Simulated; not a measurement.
# A series of single points on KMgF3

System: KMgF3 (Amm2, 5 atoms in the cell).
Method: DFT PBEsol, scalar-relativistic, plane waves, PAW, no spin polarisation.

The 6 runs differ only in the geometry, by a shift of atoms along one path in a fixed cell. The shift s is measured from run 4: F4 moves along the Cartesian direction (0.00, −0.71, −0.71), and F3 and F5 with it in fixed proportion. The structure derives from an entry of the Crystallography Open Database.

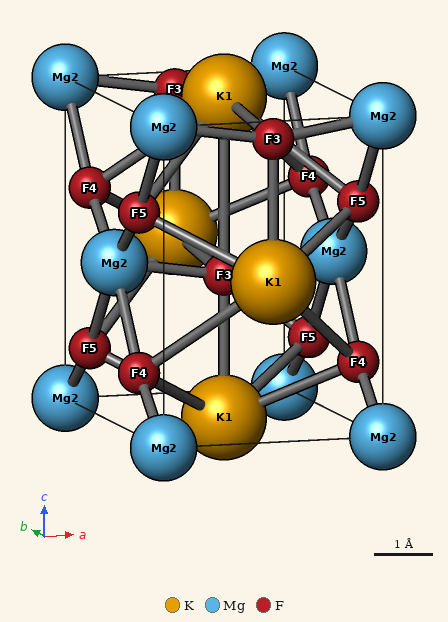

Figure 1. The structure of run 4 (ball-and-stick view of the cell 2 times as large as that of the calculation, set on its symmetry axes, seen slightly off an axis; atoms are numbered from 1 in the order of the input). An atom can appear more than once, as a periodic image.

**Input of run 4**
```yaml
crystal:
  lattice:
    - [3.9859, 0.0, 0.0]
    - [0.0, 3.9859, 0.0]
    - [0.0, 0.0, 3.9859]
  atoms:
    - { symbol: K, position: [0.5, 0.5, 0.5] }
    - { symbol: Mg, position: [0.0, 0.0, 0.0] }
    - { symbol: F, position: [0.5, -0.0554381367, -0.0554381367] }
    - { symbol: F, position: [0.0, 0.4445618633, -0.0554381367] }
    - { symbol: F, position: [0.0, -0.0554381367, 0.4445618633] }
basis:
  ecutwfc: 420
kpoints:
  mp_grid: { grid: [6, 6, 6] }
hamiltonian:
  xc: pbesol
scf:
  occupations: { method: gaussian, width: 0.05 }
output:
  forces: true
  stress: true
  eigenvalues: true
```

Command:
```bash
dft run input.yaml --threads 1 --pin off --max-ram 2560MiB --backend cpu --events-out ev --progress --plain --runs-dir out
```

Lattice vectors (Å) and fractional positions of run 4:
```
   3.985900    0.000000    0.000000
   0.000000    3.985900    0.000000
   0.000000    0.000000    3.985900
K   0.500000  0.500000  0.500000
Mg  0.000000  0.000000  0.000000
F   0.500000 -0.055438 -0.055438
F   0.000000  0.444562 -0.055438
F   0.000000 -0.055438  0.444562
```

Run 5 differs from it as follows:
```diff
-    - { symbol: F, position: [0.5, -0.0554381367, -0.0554381367] }
-    - { symbol: F, position: [0.0, 0.4445618633, -0.0554381367] }
-    - { symbol: F, position: [0.0, -0.0554381367, 0.4445618633] }
+    - { symbol: F, position: [0.5, -0.0665257641, -0.0665257641] }
+    - { symbol: F, position: [0.0, 0.4334742359, -0.0665257641] }
+    - { symbol: F, position: [0.0, -0.0665257641, 0.4334742359] }
```

**Results, with one run withheld**

```csv
run,shift s of F4 (Å),"free energy per atom, from the lowest run given (meV)",pressure (GPa),gap on the mesh (eV),force along the path (eV/Å)
1,−0.8125,238.42,12.39,7.02,6.269
2,−0.5625,26.59,3.24,7.12,2.486
3,−0.1250,0.00,1.94,7.13,−1.782
4,0.0000,62.51,4.92,7.10,−3.276
5,0.0625,?,?,?,?
6,0.1250,167.09,9.48,7.05,−5.162
```

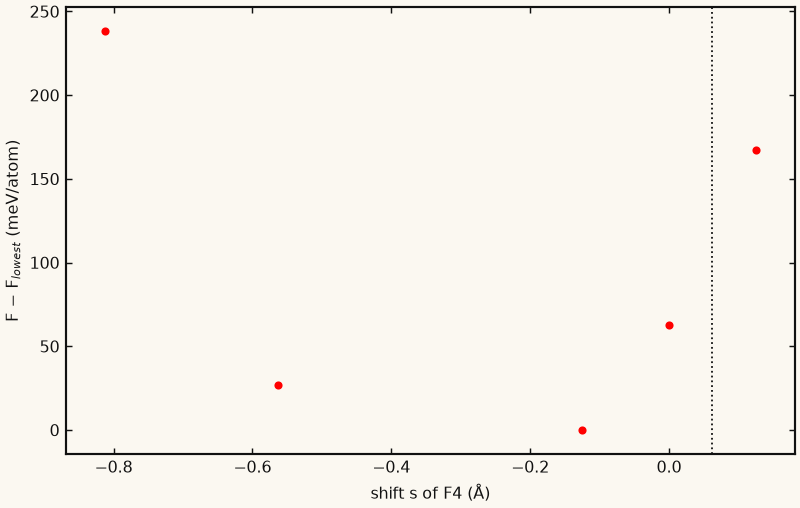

Figure 2. Free energy per atom of the runs given; the dotted line marks run 5.

Estimate the energy of run 5 from the others.

A cubic polynomial in the coordinate, fitted to the 5 runs given, misses them by at most 3.03 meV per atom. With x = s + 0.2750, it reads F = −39.655 + 86.521 x + 1092.1 x² − 57.343 x³ (meV per atom). At run 5 it gives 111.74 meV per atom, and the run itself gives 108.91. The slope of the fit gives a force −dF/ds of −4.020 eV/Å along the path (summed over the atoms that move), and the printed forces give −4.165 eV/Å. The fit has its minimum at s = −0.3145 Å. The fit misses that run by 2.83 meV per atom. The gap on the mesh lies between 7.02 eV (run 1) and 7.13 eV (run 3); run 5 has 7.08 eV. These are gaps of this functional on this mesh, which can miss the band edges; they aren't the measured gap.

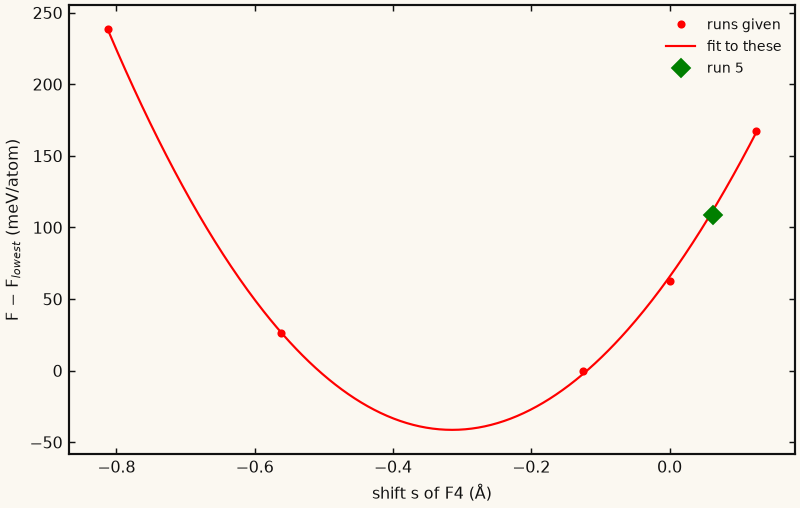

Figure 3. The fit and the withheld run.

**Output, shortened to warnings, some set-up lines, iterations and results (run 5)**
```
Basis set: ecut = 420 eV, 1237 PW (Γ), exchange–correlation on 54×54×54 points (8 copies of the dense FFT grid, shifted against one another)
Symmetry: 4 space group operations
k-points: 52 of 216 (time reversal used)
Initial density: superposition of atomic densities (neutral atoms: chi_scale 0, normalization atom), corrected by the library's trained network
[...]
SCF iter   1: F=—  HF=-5836.808782 eV  |F-HF|=—  |Δ(HF+E_count)|=         —  Δρ=1.35e-2  dr2=7.09e-2  ethr=1.77e-3  ⟨swp⟩=6.1  Hψ=6452  notcnv=0
SCF iter   2: F=—  HF=-5836.786286 eV  |F-HF|=—  |Δ(HF+E_count)|=   2.25e-2  Δρ=2.32e-3  dr2=1.32e-3  ethr=1.77e-4  ⟨swp⟩=2.0  Hψ=2709  notcnv=0  defer=51
SCF iter   3: F=—  HF=-5836.786101 eV  |F-HF|=—  |Δ(HF+E_count)|=   1.85e-4  Δρ=9.30e-4  dr2=3.57e-4  ethr=3.31e-6  ⟨swp⟩=2.2  Hψ=2083  notcnv=0
SCF iter   4: F=—  HF=-5836.786182 eV  |F-HF|=—  |Δ(HF+E_count)|=   8.09e-5  Δρ=3.00e-4  dr2=3.70e-5  ethr=8.93e-7  ⟨swp⟩=2.9  Hψ=2089  notcnv=0
SCF iter   5: F=—  HF=-5836.786196 eV  |F-HF|=—  |Δ(HF+E_count)|=   1.37e-5  Δρ=1.06e-4  dr2=4.52e-6  ethr=9.25e-8  ⟨swp⟩=2.0  Hψ=2237  notcnv=0
SCF iter   6: F=—  HF=-5836.786196 eV  |F-HF|=—  |Δ(HF+E_count)|=   3.61e-7  Δρ=1.94e-5  dr2=2.31e-7  ethr=1.13e-8  ⟨swp⟩=2.0  Hψ=1924  notcnv=0
SCF iter   7: F=-5836.786196 eV  HF=-5836.786196 eV  |F-HF|=1.04e-8  |Δ(HF+E_count)|=   3.75e-7  Δρ=4.06e-6  dr2=1.68e-8  ethr=2.50e-10  ⟨swp⟩=5.3  Hψ=5281  notcnv=0
SCF 1 converged in 7 iterations: F = -5836.786196 eV  dr2 = 1.68e-8
SCF converged after 7 iterations
Free energy (F): -5836.786196 eV
Harris-Foulkes:  -5836.786196 eV  (|F-HF|=1.04e-8)
Internal energy: -5836.786196 eV  (E = F + TS)
E sigma→0 (E₀):  -5836.786196 eV
Fermi energy:    6.235967 eV
--- Per-component energies (eV) ---
  E_band       = -499.682499
  E_kinetic    = 956.351245
  E_local      = -3782.319215  (includes V_loc(G=0)·N_el)
  E_nonlocal   = 331.061967
  E_hartree    = 1378.787282
  E_xc         = -401.598562
  E_vxc        = -509.841835  (∫ρ·V_xc dr)
  E_paw        = -1623.921397  (= ΣΔE_a)
  E_vpaw       = -252.518313  (= ΣTr[D̂ρ^β])
  E_aug_tail   = 0.006111  (compensation charges beyond the density's cutoff)
  E_ewald      = -2695.447703
  E_core_change = 0.294075  (= ΣΔE_core)
  E_smearing   = -0.000000  (= −TS)
  E_closure    = 0.000000  (closes the sum)
  Σ components = -5836.786196   (vs F -5836.786196, Δ=0.00e0)
--- Forces (eV/Å), atoms counted from 1 ---
  atom   1  K      0.00000000    -0.39540850    -0.39540850
  atom   2  Mg     0.00000000    -2.54997785    -2.54997785
  atom   3  F      0.00000000     0.47959885     0.47959885
  atom   4  F      0.00000000     2.45579515     0.01000464
  atom   5  F      0.00000000     0.01000464     2.45579515
  max |Σ_I F_I| component: 1.23e-5 eV/Å
--- Stress (GPa, compression-positive) ---
        0.121933       0.000000       0.000000
        0.000000      10.429734      -1.966333
        0.000000      -1.966333      10.429734
  P = ⅓ Tr σ = 6.9938 GPa (69.938 kbar)
```

Cost: 6 timed runs behind this (PBEsol single point; inputs of 5 atoms) took 7.8 to 8.8 s of wall time each (median 7.8 s), on one thread of Arm Neoverse V1. The hosts were shared, and the program was a development build.
